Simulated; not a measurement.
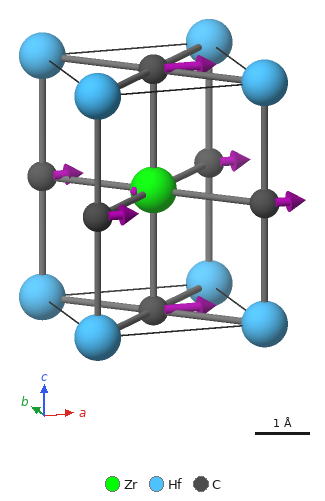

Normal modes of solid HfZrC₂, at the zone centre. The optical levels lie at 179 (×2), 227, 423 (×2), 425, 474 (×2), 552 cm⁻¹. One mode is drawn. The purple arrows are the displacements of the atoms (eigenvector over the root of the mass), of arbitrary overall length and sign. Style: ball-and-stick. Shown: the cell of the calculation, slightly off an axis.

Computed with DFT PBE, scalar-relativistic, plane waves, PAW. Settings: plane-wave cutoff 420 eV; k-point mesh 14 × 14 × 10; occupations fermi dirac; smearing width 0.15 eV; no spin polarisation.

The frequencies depend somewhat on the k-mesh and the smearing.

To which level does it belong?

Answer. The level at 423 cm⁻¹. This is the E_u mode (doubly degenerate; one member of the set is drawn), optical level 3 of 6, counted from below, infrared-active by symmetry. The Hf atoms hardly move; the C (1c) and C (1b) sublattices move against the Zr sublattice, along a; the kinetic energy is shared as C 91 %, Zr 7 %, Hf 2 %. In this calculation the crystal has no gap, so free carriers would screen its infrared response.

The PBE phonon run behind this took 13 min (wall time) on one thread of Arm Neoverse V1, with a peak memory of 1.8 GiB. Launch command: `dft run input.yaml --threads 1 --pin off --max-ram 2560MiB --backend cpu --events-out ev --progress --plain --runs-dir out`. The host was shared, so the time is rough. The program was a development build.
